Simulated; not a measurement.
**MoWS4: a closer look at a trial structure**

This session takes a relaxed cell of MoWS4 and sets out to see how the gap depends on the functional.

Program: an electronic-structure code. Level of theory: DFT PBE, scalar-relativistic, plane waves, PAW, unless a step names another level. These are calculated values, not measurements.

1 further run of the same task is left out (set aside as unsound or not needed).

## (1) The starting structure

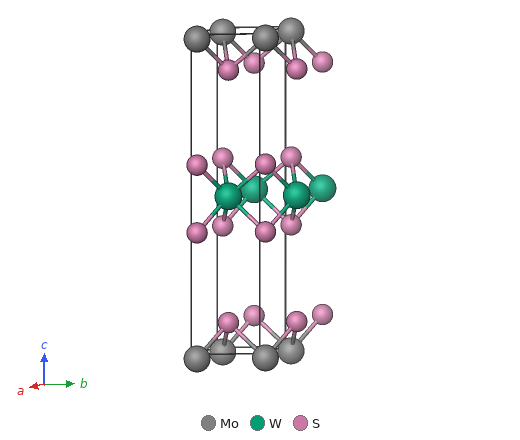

Start, viewed slightly off an axis; molybdenum grey, tungsten teal, sulfur pink. 2×2×1 cells are drawn. Atoms on the faces are drawn again on the opposite ones.

Coordinates:

```
Mo W S
1.0
     3.18640    0.00000    0.00000
    -1.59320    2.75950    0.00000
     0.00000    0.00000   14.84635
Mo W S
1 1 4
Cartesian
  1.5932 0.9198 0.0000
  0.0000 1.8397 7.4232
  1.5932 0.9198 5.8516
  0.0000 1.8397 1.5622
  1.5932 0.9198 8.9947
  0.0000 1.8397 13.2842
```

It is the end of an earlier relaxation with the same method, from a generated guess; it needn't be the stable form of this composition. At a tolerance of 0.02 Å it has space group P-6m2 (No. 187); it has 21.76 Å³/atom, an uncorrected energy of -0.86 eV/atom over the elements and, on its mesh, gap 1.33 eV.

## (2) The same geometry with r2SCAN

input.yaml

```yaml
crystal:
  lattice:
    - [3.1863969704, 0.0, 0.0]
    - [-1.5931984852, 2.7595007229, 0.0]
    - [0.0, 0.0, 14.8463530216]
  atoms:
    - { symbol: Mo, position: [0.6666666667, 0.3333333333, 0.0] }
    - { symbol: W, position: [0.3333333333, 0.6666666667, 0.5] }
    - { symbol: S, position: [0.6666666667, 0.3333333333, 0.3941453892] }
    - { symbol: S, position: [0.3333333333, 0.6666666667, 0.1052230974] }
    - { symbol: S, position: [0.6666666667, 0.3333333333, 0.6058546108] }
    - { symbol: S, position: [0.3333333333, 0.6666666667, 0.8947769026] }
basis:
  ecutwfc: 500
kpoints:
  mp_grid: { grid: [12, 12, 2] }
  band_path:
    path:
      - [[0.0, 0.0, 0.0], [0.5, 0.0, 0.0], [0.33333333, 0.33333333, 0.0], [0.0, 0.0, 0.0], [0.0, 0.0, 0.5], [0.5, 0.0, 0.5], [0.33333333, 0.33333333, 0.5], [0.0, 0.0, 0.5]]
      - [[0.5, 0.0, 0.5], [0.5, 0.0, 0.0]]
      - [[0.33333333, 0.33333333, 0.5], [0.33333333, 0.33333333, 0.0]]
    npoints: 14
hamiltonian:
  xc: r2scan
scf:
  occupations: { method: gaussian, width: 0.02 }
  n_extra_bands: 15
output:
  forces: true
  stress: true
  eigenvalues: true
  populations: true
  dos: { projected: true, de: 0.02, nscf_kmesh: { grid: [18, 18, 3] } }
  bader: true
  write_density: true
  write_potential: true
  elf: true
  volumetric_format: npy
```

Command:

```sh
$ dft run input.yaml --threads 1 --pin off --max-ram 2560MiB --backend cpu --events-out ev --progress --plain --runs-dir out
```

Log:

```text
Warning: RAYON_NUM_THREADS=1 ignored (pool sized by the plan → 1); use --threads N
scf.n_extra_bands = 15 over 26 filled bands (N_el = 52.0): the run solves 41 bands
Engine: dft, x86_64-unknown-linux-gnu
Pseudopotentials: kind: paw
Pseudopotential: Mo, paw, valence charge 14, recommended cutoff 500 eV (meta_gga), Mo.paw
Pseudopotential: W, paw, valence charge 14, recommended cutoff 500 eV (meta_gga), W.paw
Pseudopotential: S, paw, valence charge 6, recommended cutoff 500 eV (meta_gga), S.paw
Functional definition: r2SCAN
  parameter k0 = 0.174
  parameter k1 = 0.065
  parameter a1 = 4.9479
  exchange = r2scan_x(k0 = k0, k1 = k1, a1 = a1)
  correlation = r2scan_c
Crystal: 6 atoms, lattice volume = 130.542 Å³
Basis set: ecut = 500 eV, 3313 PW (Γ), exchange–correlation on 96×96×480 points (64 copies of the dense FFT grid, shifted against one another)
Bands: 41, of which v1, the nominal top of the filled ones, is band 26 counted from 1 (25 counted from 0)
Symmetry: 12 space group operations
Space group: P-6m2 (ITA 187), of the structure as read, at distance tolerance 5.1e-5 Å
k-points: 38 of 288 (time reversal used)
Non-local potential: Mo, projectors of the file, l = 0: 3, l = 1: 2, l = 2: 2, l = 3: 1
Non-local potential: W, projectors of the file, l = 0: 3, l = 1: 2, l = 2: 2, l = 3: 1
Non-local potential: S, projectors of the file, l = 0: 2, l = 1: 2, l = 2: 2
PAW form: soft (Blöchl's): semilocal exchange-correlation on the pseudo side does not see the compensation charge
PAW frozen core: Mo, regenerated for the run's functional (the file was generated under x = pbe(κ = 0.804, μ = 0.2195149727645171), c = pbe(β = 0.06672455060314922))
PAW frozen core: W, regenerated for the run's functional (the file was generated under x = pbe(κ = 0.804, μ = 0.2195149727645171), c = pbe(β = 0.06672455060314922))
PAW frozen core: S, regenerated for the run's functional (the file was generated under x = pbe(κ = 0.804, μ = 0.2195149727645171), c = pbe(β = 0.06672455060314922))
PAW one-centre angular grid: Mo, 590 points (default); XC on 160 Gauss nodes
PAW one-centre angular grid: W, 590 points (default); XC on 160 Gauss nodes
PAW one-centre angular grid: S, 302 points (default); XC on 160 Gauss nodes
Initial density: superposition of atomic densities (neutral atoms: chi_scale 0, normalization atom), corrected by the library's trained network
Initial wavefunctions: pseudopotential atomic-orbital guess
Functional: x = r2scan, c = r2scan; τ floored in thin density (d = 2e-4 eV/Å³)
SCF iter   1: F=—  HF=-18993.653236 eV  |F-HF|=—  |Δ(HF+E_count)|=         —  Δρ=8.16e-3  dr2=9.40e-2  dr2_τ=1.32e-1  ethr=1.77e-3  ⟨swp⟩=7.9  Hψ=8208  notcnv=0  defer=56
preconditioner: auto → Resta (q_TF=auto, 2.340 Å⁻¹)  ε∞=4.0  [insulator: Δε(μ)=1.597 eV  Ē_g=11.274 eV  σ=0.020 eV  W_gap=1.00  n_scr=28 (ndim 8)  ℏωp=19.5 eV  f_vac=0.187  D(μ)=0.00/eV (n_scr^D=0)  ε∞_Penn≈4.0]
SCF iter   2: F=—  HF=-18993.758669 eV  |F-HF|=—  |Δ(HF+E_count)|=   1.05e-1  Δρ=4.65e-3  dr2=2.28e-2  dr2_τ=4.92e-3  ethr=1.81e-4  ⟨swp⟩=2.9  Hψ=2817  notcnv=0  defer=264
SCF iter   3: F=—  HF=-18993.760683 eV  |F-HF|=—  |Δ(HF+E_count)|=   2.01e-3  Δρ=2.87e-3  dr2=4.90e-3  dr2_τ=4.66e-4  ethr=4.39e-5  ⟨swp⟩=2.3  Hψ=2030  notcnv=0  defer=264
SCF iter   4: F=—  HF=-18993.764994 eV  |F-HF|=—  |Δ(HF+E_count)|=   4.31e-3  Δρ=8.94e-4  dr2=1.79e-3  dr2_τ=1.86e-4  ethr=9.42e-6  ⟨swp⟩=2.8  Hψ=2504  notcnv=0  defer=264
SCF iter   5: F=—  HF=-18993.764878 eV  |F-HF|=—  |Δ(HF+E_count)|=   1.16e-4  Δρ=1.42e-4  dr2=1.31e-4  dr2_τ=1.09e-5  ethr=3.44e-6  ⟨swp⟩=2.3  Hψ=1777  notcnv=0  defer=264
SCF iter   6: F=—  HF=-18993.764859 eV  |F-HF|=—  |Δ(HF+E_count)|=   1.94e-5  Δρ=6.80e-5  dr2=4.38e-5  dr2_τ=3.35e-7  ethr=2.52e-7  ⟨swp⟩=2.0  Hψ=1745  notcnv=0  defer=264
SCF iter   7: F=—  HF=-18993.764893 eV  |F-HF|=—  |Δ(HF+E_count)|=   3.40e-5  Δρ=2.61e-5  dr2=4.32e-6  dr2_τ=1.34e-7  ethr=8.42e-8  ⟨swp⟩=2.0  Hψ=1795  notcnv=0  defer=264
SCF iter   8: F=-18993.764893 eV  HF=-18993.764892 eV  |F-HF|=6.09e-8  |Δ(HF+E_count)|=   4.13e-7  Δρ=5.94e-6  dr2=7.68e-8  dr2_τ=2.48e-9  ethr=1.92e-10  ⟨swp⟩=17.5  Hψ=14048  notcnv=0
SCF 1 converged in 8 iterations: F = -18993.764893 eV  dr2 = 7.68e-8
NSCF: frozen V_eff on 129 k-points
NSCF: frozen V_eff on 74 k-points
SCF converged after 8 iterations
Free energy (F): -18993.764893 eV
Harris-Foulkes:  -18993.764892 eV  (|F-HF|=6.09e-8)
Internal energy: -18993.764893 eV  (E = F + TS)
E sigma→0 (E₀):  -18993.764893 eV
Fermi energy:    8.426046 eV
--- Per-component energies (eV) ---
  E_band       = -537.458322
  E_kinetic    = 1318.556513
  E_local      = -5619.437788  (includes V_loc(G=0)·N_el)
  E_nonlocal   = 255.971486
  E_hartree    = 2325.650443
  E_xc         = -794.726734
  E_vxc        = -894.604843  (∫ρ·V_xc dr)
  E_paw        = -14247.857219  (= ΣΔE_a)
  E_vpaw       = -297.536067  (= ΣTr[D̂ρ^β])
  E_aug_tail   = -0.000037  (compensation charges beyond the density's cutoff)
  E_vtau       = 48.299062  (kinetic-family band-sum trace: ∫τ·v_τ [+ j·A + Jᵃ·Aᵃ] dr)
  E_ewald      = -2230.673336
  E_core_change = -1.248219  (= ΣΔE_core)
  E_smearing   = -0.000000  (= −TS)
  E_closure    = 0.000000  (closes the sum)
  Σ components = -18993.764893   (vs F -18993.764893, Δ=0.00e0)
--- Forces (eV/Å), atoms counted from 1 ---
  atom   1  Mo     0.00000000     0.00000000     0.00000000
  atom   2  W      0.00000000     0.00000000     0.00000000
  atom   3  S      0.00000000     0.00000000     0.26752320
  atom   4  S      0.00000000     0.00000000    -0.18498079
  atom   5  S      0.00000000     0.00000000    -0.26752320
  atom   6  S      0.00000000     0.00000000     0.18498079
  max |Σ_I F_I| component: 7.86e-17 eV/Å
--- Stress (GPa, compression-positive) ---
       -0.969262       0.000000       0.000000
        0.000000      -0.969262       0.000000
        0.000000       0.000000      -2.192842
  P = ⅓ Tr σ = -1.3771 GPa (-13.771 kbar)
--- Band table (eV; the first three rows and the last of 38) ---
  k-point 0: bands = ["-68.2966", "-55.4639", "-31.9207", "-31.7676", "-31.7676", "-28.8535", "-28.6468", "-28.6468", "-7.8119", "-7.3683", "-6.1224", "-5.9955", "1.0297", "1.5754", "4.6257", "4.6257", "4.6271", "4.6271", "5.1533", "5.7444", "5.7649", "5.7649", "5.8897", "5.8897", "7.2756", "7.7234", "10.3084", "10.3084", "10.5422", "10.5422", "10.6784", "10.6784", "10.8000", "10.8000", "13.3061", "14.0191", "14.7814", "14.9137", "16.9785", "17.1519", "18.6194"]
  k-point 1: bands = ["-68.2966", "-55.4639", "-31.9207", "-31.7676", "-31.7676", "-28.8535", "-28.6468", "-28.6468", "-7.8118", "-7.3686", "-6.1197", "-5.9980", "1.0406", "1.5590", "4.6258", "4.6258", "4.6270", "4.6270", "5.3641", "5.4843", "5.7649", "5.7649", "5.8897", "5.8897", "7.4354", "7.6198", "10.3083", "10.3083", "10.5422", "10.5422", "10.6785", "10.6785", "10.7999", "10.7999", "13.3475", "13.9731", "14.8147", "14.8503", "16.9839", "17.1387", "18.6277"]
  k-point 2: bands = ["-68.2953", "-55.4612", "-31.9163", "-31.7916", "-31.7732", "-28.8481", "-28.6736", "-28.6528", "-7.6941", "-7.2623", "-6.0791", "-5.9531", "1.1705", "1.6963", "4.3245", "4.3963", "4.7362", "4.7395", "4.8108", "5.1163", "5.5976", "5.7066", "6.0040", "6.2481", "7.2445", "7.6272", "10.1930", "10.2684", "10.4227", "10.4925", "10.5496", "10.6002", "10.6956", "10.8951", "13.7815", "14.4765", "15.0191", "15.0532", "17.4396", "17.6108", "18.0848"]
  k-point 37: bands = ["-68.2759", "-55.4184", "-32.0272", "-31.9937", "-31.8465", "-28.9406", "-28.8954", "-28.7625", "-5.3149", "-5.1953", "-5.1713", "-5.0930", "1.6703", "1.7831", "2.0652", "2.6129", "2.9757", "3.1813", "3.5573", "3.6701", "4.2232", "4.3848", "5.1010", "5.1020", "7.3561", "7.6041", "9.1292", "9.5400", "10.6424", "11.1009", "11.1529", "11.8436", "12.5099", "13.4185", "14.6875", "14.9403", "14.9744", "15.4528", "17.1849", "17.2859", "19.1345"]
--- Löwdin populations: 6 sites ---
  site symbol       q [e]
     0     Mo     13.6232
     1      W     13.4885
     2      S      6.1355
     3      S      6.0866
     4      S      6.1355
     5      S      6.0866
  spilling = 0.008540 (of n_electrons = 52.000000)
--- Bader charges: 6 sites ---
  site symbol  charge [e]  shift [e]
     0     Mo      1.3185     0.0016
     1      W      1.4601     0.0044
     2      S     -0.7299     0.0022
     3      S     -0.6594     0.0008
     4      S     -0.7299     0.0022
     5      S     -0.6593     0.0008
  estimated error of the sums over rays = 2.8e-4 e
```

It took 94 s on 1 thread of Intel Xeon 6975P-C (Granite Rapids), shared host; peak memory 0.94 GiB.

Site by site:

```tsv
atom	Löwdin electrons	Bader charge (e)	Bader volume (Å³)
Mo1	13.62	+1.32	12.5
W2	13.49	+1.46	12.8
S3	6.14	-0.73	24.5
S4	6.09	-0.66	24.6
S5	6.14	-0.73	24.5
S6	6.09	-0.66	24.6
```

The Löwdin counts miss 0.44 of the 52 electrons, which the atomic orbitals do not span, so they are no charges.

bands.tsv at the labelled points (eV, zero at the valence-band top; the bands nearest the gap):

| point | band 23 | band 24 | band 25 | band 26 | band 27 | band 28 | band 29 | band 30 |
| --- | --- | --- | --- | --- | --- | --- | --- | --- |
| Γ | -1.83 | -1.83 | -0.45 | 0.00 | 2.58 | 2.58 | 2.82 | 2.82 |
| M | -1.50 | -1.43 | -1.08 | -0.99 | 2.02 | 2.53 | 2.88 | 3.32 |
| K | -2.62 | -2.62 | -0.37 | -0.12 | 1.41 | 1.82 | 2.90 | 3.38 |
| Γ | -1.83 | -1.83 | -0.45 | 0.00 | 2.58 | 2.58 | 2.82 | 2.82 |
| A | -1.83 | -1.83 | -0.29 | -0.10 | 2.58 | 2.58 | 2.82 | 2.82 |
| L | -1.50 | -1.43 | -1.08 | -0.99 | 2.02 | 2.54 | 2.88 | 3.32 |
| H | -2.62 | -2.62 | -0.37 | -0.12 | 1.41 | 1.82 | 2.92 | 3.38 |
| A | -1.83 | -1.83 | -0.29 | -0.10 | 2.58 | 2.58 | 2.82 | 2.82 |
| L | -1.50 | -1.43 | -1.08 | -0.99 | 2.02 | 2.54 | 2.88 | 3.32 |
| M | -1.50 | -1.43 | -1.08 | -0.99 | 2.02 | 2.53 | 2.88 | 3.32 |
| H | -2.62 | -2.62 | -0.37 | -0.12 | 1.41 | 1.82 | 2.92 | 3.38 |
| K | -2.62 | -2.62 | -0.37 | -0.12 | 1.41 | 1.82 | 2.90 | 3.38 |

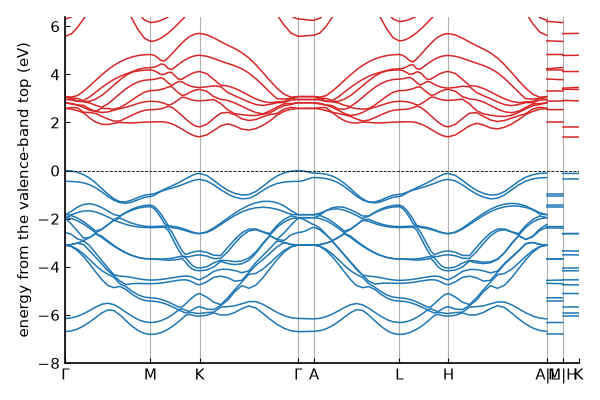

Bands along the path; filled bands blue, empty bands red. Deeper bands lie below the window drawn.

Counts of states by energy window (eV from the valence-band top), total and by projection:

| from | to | total | Mo 4d | W 5d | S 3p |
| --- | --- | --- | --- | --- | --- |
| -6 | -5 | 4.30 | 0.81 | 0.54 | 2.67 |
| -5 | -4 | 4.78 | 0.61 | 0.63 | 2.93 |
| -4 | -3 | 5.19 | 0.92 | 0.82 | 3.25 |
| -3 | -2 | 5.39 | 0.77 | 0.70 | 3.67 |
| -2 | -1 | 4.15 | 0.74 | 0.52 | 2.70 |
| -1 | 0 | 2.53 | 0.78 | 0.94 | 0.70 |
| 0 | 1 | 0.00 | 0.00 | 0.00 | 0.00 |
| 1 | 2 | 1.45 | 0.90 | 0.05 | 0.43 |
| 2 | 3 | 6.78 | 2.14 | 1.96 | 2.25 |
| 3 | 4 | 4.40 | 0.86 | 1.58 | 1.50 |
| 4 | 5 | 2.90 | 0.61 | 0.77 | 1.22 |
| 5 | 6 | 0.74 | 0.00 | 0.25 | 0.18 |
| 6 | 7 | 1.48 | 0.02 | 0.04 | 0.15 |

Below -6 eV lie 26 or so more states.

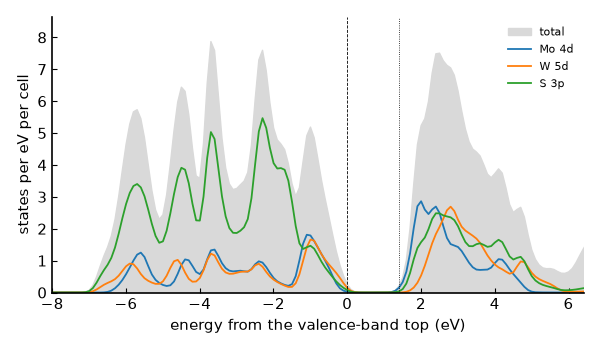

Total and projected density of states, smoothed over about 0.40 eV. The dotted line marks the lowest empty level found on the path.

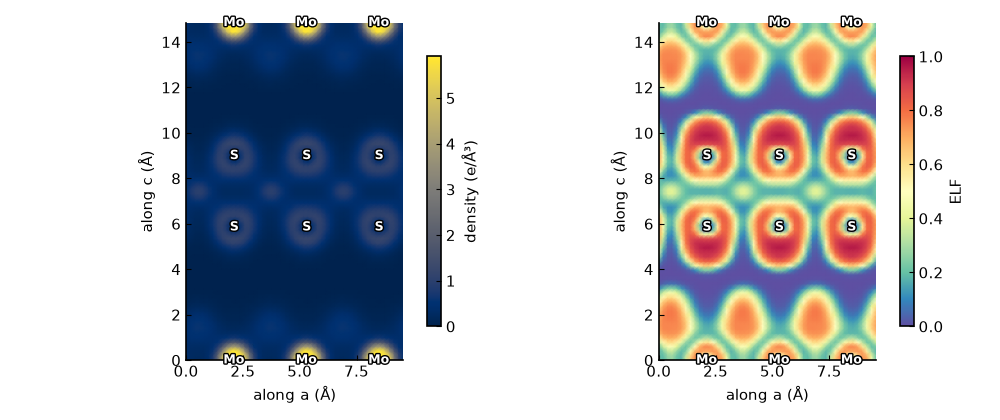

Density (left) and ELF (right) in a lattice plane of the grid's cell (edges 3.19 and 14.85 Å, at 0.333 of the third edge), which holds Mo and S. Only atoms in the plane are labelled. Both are smooth fields of the valence electrons: close to the nuclei they are not physical.

Maxima of ELF outside the ion cores: 0.96 beside S, off the lines to its neighbours, 0.9 Å from S; 0.87 on the S–W line, 0.8 Å from S; 0.87 on the S–Mo line, 0.8 Å from S.

(Continued in part 2 of 4.)
